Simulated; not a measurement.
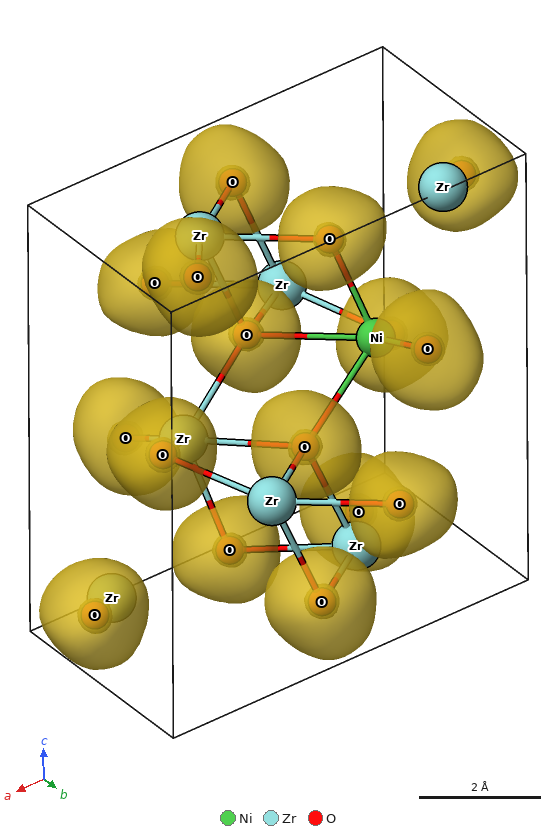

Figure 1: Zr7NiO16 (cell with a defect). Isosurface of the electron localisation function at 0.6 (yellow), seen at an oblique angle. Only the valence region is drawn (cores and ρ < 0.01 e/Å³ removed). Sticks mark near contacts.

Spin-polarised.

The calculation used DFT PBEsol, scalar-relativistic, plane waves, PAW.

Core electrons are frozen (PAW), and the valence fields are smoothed inside the atomic spheres.

```
CELL_PARAMETERS angstrom
-4.25119 0.00000 -5.21492
5.12822 5.21127 -0.00739
5.12822 -5.21127 -0.00739
ATOMIC_POSITIONS crystal
Ni 0.20333 0.44809 0.50522
Zr 0.21118 0.94509 0.98662
Zr 0.71288 0.48902 0.94306
Zr 0.71393 0.98725 0.44689
Zr 0.29219 0.01373 0.55250
Zr 0.28679 0.51254 0.06425
Zr 0.79456 0.06118 0.01720
Zr 0.78734 0.55211 0.50968
O 0.15338 0.68779 0.51983
O 0.15055 0.19491 0.01366
O 0.65434 0.02680 0.69484
O 0.64758 0.52373 0.19059
O 0.97564 0.39392 0.12778
O 0.98051 0.88931 0.63033
O 0.52997 0.35819 0.61133
O 0.52432 0.86209 0.10892
O 0.47770 0.13461 0.89305
O 0.47626 0.63024 0.39712
O 0.02804 0.11621 0.36551
O 0.02449 0.61063 0.86310
O 0.34166 0.47326 0.79423
O 0.35095 0.97916 0.30330
O 0.84734 0.80655 0.97717
O 0.85042 0.30479 0.47499
```

> Describe the localisation domains.

At this value the surface marks out 16 regions wrapped around O (the valence shell of each), counted in one cell of 24 atoms. Regions shared between cells count once. Along the contacts the grid gives the following. Ni–O (1.86 Å): the ELF peaks at about 0.80 in the valence shell of O, 0.6 Å from its nucleus, and is about 0.25 at the midpoint: no localised pair shows between them. Zr–O (2.04 Å): the ELF peaks at about 0.85 in the valence shell of O, 0.6 Å from its nucleus, and drops to about 0.25 between the two atoms: no shared electron pair shows on this line.

The PBEsol relaxation behind this (24 atoms in its input) needed 67 s of wall time on 4 threads of Intel Xeon 6975P-C (Granite Rapids), with a peak memory of 1.2 GiB. The command was `dft run input.yaml --threads 4 --pin off --max-ram 10240MiB --backend cpu --events-out ev --progress --plain --runs-dir out`. The host was shared, so the time is rough. The program was a development build.
